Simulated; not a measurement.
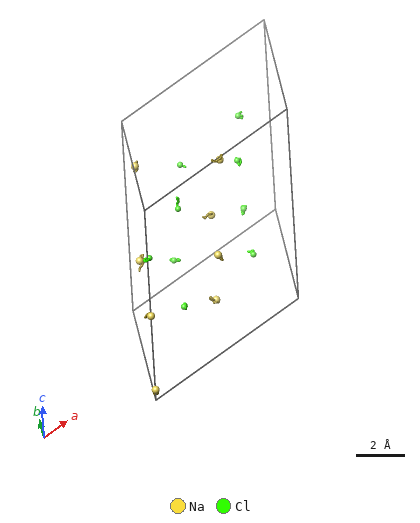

Molecular dynamics of NaCl with an interstitial Cl (17 atoms in the cell), 120 fs long. Dots mark each atom's position at evenly spaced times, in the colour of its element; spheres stand at the starting positions. Seen from a free direction in the reduced simulation cell.

Theory: DFT PBE, scalar-relativistic, plane waves, PAW. Settings: plane-wave cutoff 420 eV; k-point mesh 2 × 2 × 2; Fermi-Dirac smearing 0.02 eV; spin collinear; low-accuracy preset; Langevin thermostat (NVT); set temperature 900 K; time step 3 fs; friction 0.05 per fs.

How do the atoms move?

Root-mean-square distances from the starting positions over the second half, with the common drift of all atoms taken out: Na 0.31 Å, Cl 0.22 Å. That is small against the typical shortest distance between atoms in the first frame, about 2.6 Å: the atoms vibrate about their sites and the arrangement holds. Over the second half the temperature averages 858 K (spread ±137 K). The potential energy in the second half lies on average 65.6 meV per atom above the first frame.

Limits of the set-up: the k-point mesh may be coarse for a cell with partly filled bands; the program's low-accuracy preset was used; the periodic images lie only 8.0 Å apart, so the values are limited by the cell's size.

The run took 8.7 min on 2 threads of AMD EPYC 7571, with other jobs on the host, peak memory 0.95 GiB.
